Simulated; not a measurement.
Geometry relaxation, with input and output: CaF₂ (part 1 of 2)

- system: CaF₂ (Fm-3m, 3 atoms in the cell)
- method: DFT PBE, scalar-relativistic, plane waves, PAW, no spin polarisation

The structure derives from an entry of the Crystallography Open Database. It belongs to a series of runs on one base structure; here: relaxed at 4 GPa. Figures and captions count atoms from 1; the log counts them from 0 in places.

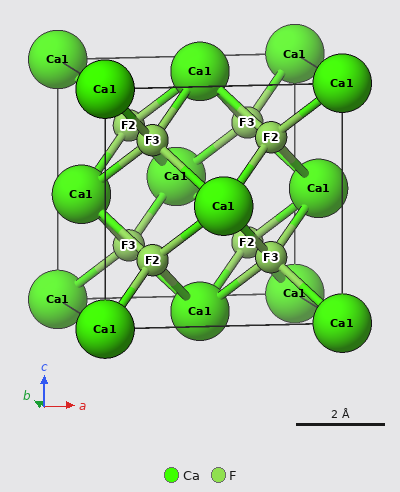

Fig. 1: The starting structure (ball-and-stick view of the cell 4 times as large as that of the calculation, set on its symmetry axes, seen slightly off an axis; atoms are numbered from 1 in the order of the input).

Summary

| quantity | value |
| --- | --- |
| outcome | converged |
| space group (tolerance 0.01 Å) | Fm-3m (225) |
| electrons treated | 24 |
| free energy | −3439.7882 eV |
| Fermi energy | 3.517 eV |
| gap on the k-point mesh | 7.42 eV |
| pressure | 3.99 GPa |
| final volume | 39.95 Å³ |
| largest force (length of the vector) at the end | under 0.001 eV/Å |
| final cell | a = 3.837 Å, b = 3.837 Å, c = 3.837 Å, α = 60.00°, β = 60.00°, γ = 60.00° |
| hardware | 1 thread of Intel Xeon @ 2.70GHz, 189 GiB of memory available, shared host |
| wall time | 9.1 s |
| peak memory | 0.32 GiB |

Input file
```yaml
crystal:
  lattice:
    - [0.0, 2.7554419808, 2.7554419808]
    - [2.7554419808, 0.0, 2.7554419808]
    - [2.7554419808, 2.7554419808, 0.0]
  atoms:
    - { symbol: Ca, position: [0.0, 0.0, 0.0] }
    - { symbol: F, position: [0.25, 0.25, 0.25] }
    - { symbol: F, position: [0.75, 0.75, 0.75] }
basis:
  ecutwfc: 420
kpoints:
  mp_grid: { grid: [8, 8, 8] }
hamiltonian:
  xc: pbe
scf:
  occupations: { method: fixed }
output:
  forces: true
  stress: true
  eigenvalues: true
relax:
  adjacent_minimum: "off"
  f_tol: 0.001
  max_steps: 60
  cell: { stress_tol: 0.02, p_target: 4.0 }
```

Run as:
```bash
dft run input.yaml --threads 1 --pin off --max-ram 3072MiB --backend cpu --events-out ev --progress --plain --runs-dir out
```

The program's output
```
Engine: dft, x86_64-unknown-linux-gnu
Pseudopotentials: kind: paw
Pseudopotential: Ca, paw, valence charge 10, recommended cutoff 420 eV (normal), Ca.paw
Pseudopotential: F, paw, valence charge 7, recommended cutoff 420 eV (normal), F.paw
Functional definition: PBE
  parameter kappa = 0.804
  parameter beta = 0.06672455060314922
  exchange = pbe_x(kappa = kappa, mu = beta*pi^2/3)
  correlation = pbe_c(beta = beta)
Crystal: 3 atoms, lattice volume = 41.841 Å³
Basis set: ecut = 420 eV, 869 PW (Γ), exchange–correlation on 54×54×54 points (8 copies of the dense FFT grid, shifted against one another)
Bands: 16, of which v1, the nominal top of the filled ones, is band 12 counted from 1 (11 counted from 0)
Symmetry: 48 space group operations
Space group: Fm-3m (ITA 225), of the structure as read, at distance tolerance 3.5e-5 Å
k-points: 29 of 512
Non-local potential: Ca, projectors of the file, l = 0: 3, l = 1: 2, l = 2: 2
Non-local potential: F, projectors of the file, l = 0: 2, l = 1: 2, l = 2: 1
PAW form: soft (Blöchl's): semilocal exchange-correlation on the pseudo side does not see the compensation charge
PAW one-centre angular grid: Ca, 110 points (default); XC on 64 Gauss nodes
PAW one-centre angular grid: F, 110 points (default); XC on 64 Gauss nodes
Initial density: superposition of atomic densities (neutral atoms: chi_scale 0, normalization atom), corrected by the library's trained network
Initial wavefunctions: pseudopotential atomic-orbital guess
Functional: x = pbe(κ = 0.804, μ = 0.2195149727645171), c = pbe(β = 0.06672455060314922)
SCF iter   1: F=—  HF=-3439.810810 eV  |F-HF|=—  |Δ(HF+E_count)|=         —  Δρ=7.48e-4  dr2=1.36e-4  ethr=1.77e-3  ⟨swp⟩=4.3  Hψ=2343  notcnv=0  defer=28
preconditioner: auto → none  [insulator: Δε(μ)=7.144 eV  Ē_g=18.285 eV  n_scr=14 (ndim 8)  ℏωp=26.9 eV  f_vac=0.127  ε∞_Penn≈3.2]
SCF iter   2: F=—  HF=-3439.811135 eV  |F-HF|=—  |Δ(HF+E_count)|=   3.25e-4  Δρ=1.05e-3  dr2=3.47e-4  ethr=5.68e-7  ⟨swp⟩=2.3  Hψ=1113  notcnv=0  defer=55
SCF iter   3: F=—  HF=-3439.811077 eV  |F-HF|=—  |Δ(HF+E_count)|=   5.75e-5  Δρ=4.13e-4  dr2=5.94e-5  ethr=5.68e-7  ⟨swp⟩=2.0  Hψ=660  notcnv=0  defer=45
SCF iter   4: F=—  HF=-3439.810793 eV  |F-HF|=—  |Δ(HF+E_count)|=   2.84e-4  Δρ=6.75e-5  dr2=1.04e-6  ethr=2.48e-7  ⟨swp⟩=2.0  Hψ=786  notcnv=0  defer=49
iter 5 did not close the SCF: its close was put off for the readings that it lacked (scf_convergence_deferred on its scf_iter line)
SCF iter   5: F=-3439.810796 eV  HF=-3439.810796 eV  |F-HF|=5.47e-9  |Δ(HF+E_count)|=   3.14e-6  Δρ=1.51e-5  dr2=5.08e-8  ethr=4.31e-9  ⟨swp⟩=2.0  Hψ=812  notcnv=0  defer=49
SCF iter   6: F=-3439.810796 eV  HF=-3439.810796 eV  |F-HF|=2.36e-11  |Δ(HF+E_count)|=   2.74e-8  Δρ=3.30e-6  dr2=3.24e-9  ethr=2.12e-10  ⟨swp⟩=4.2  Hψ=2604  notcnv=0
SCF 1 converged in 6 iterations: F = -3439.810796 eV  dr2 = 3.24e-9
  greatest PAW one-centre occupation: 0.995 electrons in one spin orbital (limit 2), on the Ca atom at site 0 (counted from 0), in its partial waves of l = 0
relax step   1: F+E_penalty+E_count = -3439.81079595 eV  Δ(F+E_penalty+E_count) = +0.000e0 eV  max|allowed force component| = 6.939e-18 eV/Å  Δτ_max = 0.0000 Å  P = +0.004 GPa  Ω = 41.841 Å³  (6 SCF iters, dr2 threshold 1.00e-7 eV, accepted)
Crystal: 3 atoms, lattice volume = 40.049 Å³
Basis set: ecut = 420 eV, 749 PW (Γ), exchange–correlation on 54×54×54 points (8 copies of the dense FFT grid, shifted against one another)
Initial density: handed on by an earlier stage of this run
Initial wavefunctions: those handed on with the density
iter 1 solved again at ethr=2.79e-5 eV; its pass at ethr=3.10e-3 eV (dr2=6.70e-3 eV) is discarded
SCF iter   1: F=—  HF=-3439.797941 eV  |F-HF|=—  |Δ(HF+E_count)|=         —  Δρ=3.16e-3  dr2=6.75e-3  ethr=2.79e-5  ⟨swp⟩=1.2  Hψ=2541  notcnv=0  defer=9
preconditioner: auto → none  [insulator: Δε(μ)=7.320 eV  Ē_g=18.436 eV  n_scr=14 (ndim 8)  ℏωp=27.5 eV  f_vac=0.101  ε∞_Penn≈3.2]
SCF iter   2: F=—  HF=-3439.795717 eV  |F-HF|=—  |Δ(HF+E_count)|=   2.22e-3  Δρ=2.40e-3  dr2=1.27e-3  ethr=2.79e-5  ⟨swp⟩=2.3  Hψ=865  notcnv=0  defer=52
SCF iter   3: F=—  HF=-3439.795592 eV  |F-HF|=—  |Δ(HF+E_count)|=   1.24e-4  Δρ=8.63e-4  dr2=2.60e-4  ethr=5.28e-6  ⟨swp⟩=2.0  Hψ=844  notcnv=0  defer=55
SCF iter   4: F=—  HF=-3439.795360 eV  |F-HF|=—  |Δ(HF+E_count)|=   2.33e-4  Δρ=2.34e-4  dr2=1.41e-5  ethr=1.08e-6  ⟨swp⟩=2.0  Hψ=700  notcnv=0  defer=55
SCF iter   5: F=-3439.795370 eV  HF=-3439.795369 eV  |F-HF|=4.32e-7  |Δ(HF+E_count)|=   9.80e-6  Δρ=3.03e-5  dr2=2.13e-7  ethr=1.25e-9  ⟨swp⟩=5.6  Hψ=2579  notcnv=0
SCF 2 converged in 5 iterations: F = -3439.795370 eV  dr2 = 2.13e-7
relax step   2: F+E_penalty+E_count = -3439.79536991 eV  Δ(F+E_penalty+E_count) = +1.543e-2 eV  max|allowed force component| = 1.773e-17 eV/Å  Δτ_max = 0.0000 Å  P = +4.025 GPa  Ω = 40.049 Å³  energy of the carried Pulay correction = +6.361e-3 eV  (5 SCF iters, dr2 threshold 3.00e-7 eV, accepted)
Crystal: 3 atoms, lattice volume = 40.060 Å³
iter 1 solved again at ethr=1.47e-9 eV; its pass at ethr=3.10e-3 eV (dr2=3.53e-7 eV) is discarded
SCF iter   1: F=—  HF=-3439.795814 eV  |F-HF|=—  |Δ(HF+E_count)|=         —  Δρ=3.62e-5  dr2=3.57e-7  ethr=1.47e-9  ⟨swp⟩=2.1  Hψ=2319  notcnv=0
preconditioner: auto → none  [insulator: Δε(μ)=7.401 eV  Ē_g=18.511 eV  n_scr=14 (ndim 8)  ℏωp=27.5 eV  f_vac=0.115  ε∞_Penn≈3.2]
SCF iter   2: F=—  HF=-3439.795594 eV  |F-HF|=—  |Δ(HF+E_count)|=   2.20e-4  Δρ=1.97e-5  dr2=7.17e-8  ethr=1.47e-9  ⟨swp⟩=2.0  Hψ=812  notcnv=0
SCF iter   3: F=—  HF=-3439.795594 eV  |F-HF|=—  |Δ(HF+E_count)|=   7.70e-8  Δρ=4.96e-6  dr2=6.34e-9  ethr=2.99e-10  ⟨swp⟩=2.0  Hψ=791  notcnv=0
SCF iter   4: F=-3439.795594 eV  HF=-3439.795594 eV  |F-HF|=9.77e-10  |Δ(HF+E_count)|=  4.86e-10  Δρ=1.44e-6  dr2=5.29e-10  ethr=6.26e-12  ⟨swp⟩=5.7  Hψ=2131  notcnv=0
SCF 3 converged in 4 iterations: F = -3439.795594 eV  dr2 = 5.29e-10
relax step   3: F+E_penalty+E_count = -3439.79559378 eV  Δ(F+E_penalty+E_count) = -2.239e-4 eV  max|allowed force component| = 2.390e-17 eV/Å  Δτ_max = 0.0000 Å  P = +3.997 GPa  Ω = 40.060 Å³  energy of the carried Pulay correction = +6.323e-3 eV  (4 SCF iters, dr2 threshold 1.50e-9 eV, accepted)
Initial wavefunctions: pseudopotential atomic-orbital guess (no wavefunctions were taken with the density)
iter 1 solved again at ethr=7.86e-7 eV; its pass at ethr=3.10e-3 eV (dr2=1.89e-4 eV) is discarded
SCF iter   1: F=—  HF=-3439.791088 eV  |F-HF|=—  |Δ(HF+E_count)|=         —  Δρ=3.92e-4  dr2=9.01e-6  ethr=7.86e-7  ⟨swp⟩=2.2  Hψ=3440  notcnv=0  defer=53
preconditioner: auto → none  [insulator: Δε(μ)=7.401 eV  Ē_g=18.510 eV  n_scr=14 (ndim 8)  ℏωp=27.5 eV  f_vac=0.115  ε∞_Penn≈3.2]
SCF iter   2: F=—  HF=-3439.790863 eV  |F-HF|=—  |Δ(HF+E_count)|=   2.25e-4  Δρ=1.70e-4  dr2=3.60e-6  ethr=3.76e-8  ⟨swp⟩=2.0  Hψ=785  notcnv=0  defer=28
SCF iter   3: F=—  HF=-3439.790867 eV  |F-HF|=—  |Δ(HF+E_count)|=   4.04e-6  Δρ=9.29e-5  dr2=6.50e-7  ethr=1.50e-8  ⟨swp⟩=2.0  Hψ=638  notcnv=0  defer=3
SCF iter   4: F=—  HF=-3439.790866 eV  |F-HF|=—  |Δ(HF+E_count)|=   1.34e-6  Δρ=6.17e-6  dr2=5.53e-9  ethr=2.71e-9  ⟨swp⟩=2.0  Hψ=783  notcnv=0  defer=1
SCF iter   5: F=—  HF=-3439.790866 eV  |F-HF|=—  |Δ(HF+E_count)|=   6.22e-9  Δρ=1.73e-6  dr2=5.93e-10  ethr=2.30e-11  ⟨swp⟩=2.0  Hψ=784  notcnv=0  defer=1
SCF iter   6: F=—  HF=-3439.790866 eV  |F-HF|=—  |Δ(HF+E_count)|=  2.09e-11  Δρ=6.24e-7  dr2=5.65e-11  ethr=2.47e-12  ⟨swp⟩=2.1  Hψ=705  notcnv=0  defer=1
SCF iter   7: F=-3439.790866 eV  HF=-3439.790866 eV  |F-HF|=1.82e-12  |Δ(HF+E_count)|=  3.37e-11  Δρ=7.07e-8  dr2=5.98e-13  ethr=1.00e-12  ⟨swp⟩=5.2  Hψ=2668  notcnv=0
SCF 4 converged in 7 iterations: F = -3439.790866 eV  dr2 = 5.98e-13
relax step   4: F+E_penalty+E_count = -3439.79086567 eV  Δ(F+E_penalty+E_count) = +4.728e-3 eV  max|allowed force component| = 2.313e-17 eV/Å  Δτ_max = 0.0000 Å  P = +3.722 GPa  Ω = 40.060 Å³  stress off target by 2.78e-1 GPa  SCF on the basis re-selected at this cell (its energy is not comparable with the rows above)  (7 SCF iters)
basis re-selected at this cell: Δ(F+E_penalty+E_count) = +4.728e-3 eV, ΔP = -0.275 GPa vs the last step (what re-selecting the basis moved, of the pressure what is left beyond the Pulay correction that the steps carried, after the strain that the cell walked since its last selection, with what the two solves' SCF thresholds leave and, on support functions, any second-order correction that the steps lacked; it is no measure of the basis error at this ecutwfc). This SCF's stress stands 2.78e-1 GPa from its target on what of the cell is left free (relax.cell.stress_tol is 2.00e-2 GPa) and its largest allowed force component is 2.31e-17 eV/Å (relax.f_tol is 1.00e-3 eV/Å): not within both, so this SCF does not close the relaxation
Crystal: 3 atoms, lattice volume = 39.956 Å³
iter 1 solved again at ethr=9.77e-8 eV; its pass at ethr=3.10e-3 eV (dr2=2.35e-5 eV) is discarded
SCF iter   1: F=—  HF=-3439.788983 eV  |F-HF|=—  |Δ(HF+E_count)|=         —  Δρ=1.91e-4  dr2=2.43e-5  ethr=9.77e-8  ⟨swp⟩=2.0  Hψ=2393  notcnv=0
preconditioner: auto → none  [insulator: Δε(μ)=7.413 eV  Ē_g=18.520 eV  n_scr=14 (ndim 8)  ℏωp=27.6 eV  f_vac=0.115  ε∞_Penn≈3.2]
SCF iter   2: F=—  HF=-3439.788751 eV  |F-HF|=—  |Δ(HF+E_count)|=   2.32e-4  Δρ=1.47e-4  dr2=4.64e-6  ethr=9.77e-8  ⟨swp⟩=2.0  Hψ=871  notcnv=0  defer=54
SCF iter   3: F=—  HF=-3439.788751 eV  |F-HF|=—  |Δ(HF+E_count)|=   4.10e-7  Δρ=5.22e-5  dr2=9.46e-7  ethr=1.93e-8  ⟨swp⟩=2.0  Hψ=783  notcnv=0  defer=54
SCF iter   4: F=-3439.788751 eV  HF=-3439.788751 eV  |F-HF|=2.98e-8  |Δ(HF+E_count)|=   3.56e-8  Δρ=1.41e-5  dr2=5.21e-8  ethr=8.05e-10  ⟨swp⟩=6.2  Hψ=2260  notcnv=0
SCF 5 converged in 4 iterations: F = -3439.788751 eV  dr2 = 5.21e-8
relax step   5: F+E_penalty+E_count = -3439.78875056 eV  Δ(F+E_penalty+E_count) = +2.115e-3 eV  max|allowed force component| = 3.123e-17 eV/Å  Δτ_max = 0.0000 Å  P = +3.978 GPa  Ω = 39.956 Å³  energy of the carried Pulay correction = +3.743e-4 eV  (4 SCF iters, dr2 threshold 1.93e-7 eV, accepted)
Crystal: 3 atoms, lattice volume = 39.947 Å³
iter 1 solved again at ethr=1.35e-9 eV; its pass at ethr=3.10e-3 eV (dr2=3.23e-7 eV) is discarded
SCF iter   1: F=—  HF=-3439.788784 eV  |F-HF|=—  |Δ(HF+E_count)|=         —  Δρ=2.49e-5  dr2=3.29e-7  ethr=1.35e-9  ⟨swp⟩=2.4  Hψ=2355  notcnv=0
preconditioner: auto → none  [insulator: Δε(μ)=7.418 eV  Ē_g=18.525 eV  n_scr=14 (ndim 8)  ℏωp=27.6 eV  f_vac=0.115  ε∞_Penn≈3.2]
SCF iter   2: F=—  HF=-3439.788561 eV  |F-HF|=—  |Δ(HF+E_count)|=   2.24e-4  Δρ=2.37e-5  dr2=1.18e-7  ethr=1.35e-9  ⟨swp⟩=2.0  Hψ=812  notcnv=0
SCF iter   3: F=—  HF=-3439.788561 eV  |F-HF|=—  |Δ(HF+E_count)|=   1.52e-8  Δρ=8.99e-6  dr2=2.19e-8  ethr=4.91e-10  ⟨swp⟩=2.0  Hψ=655  notcnv=0
SCF iter   4: F=—  HF=-3439.788561 eV  |F-HF|=—  |Δ(HF+E_count)|=   1.10e-8  Δρ=2.99e-6  dr2=3.39e-9  ethr=9.14e-11  ⟨swp⟩=2.2  Hψ=693  notcnv=0
SCF iter   5: F=-3439.788561 eV  HF=-3439.788561 eV  |F-HF|=1.08e-10  |Δ(HF+E_count)|=   2.12e-9  Δρ=8.68e-7  dr2=2.83e-10  ethr=5.07e-12  ⟨swp⟩=5.1  Hψ=2019  notcnv=0
SCF 6 converged in 5 iterations: F = -3439.788561 eV  dr2 = 2.83e-10
```
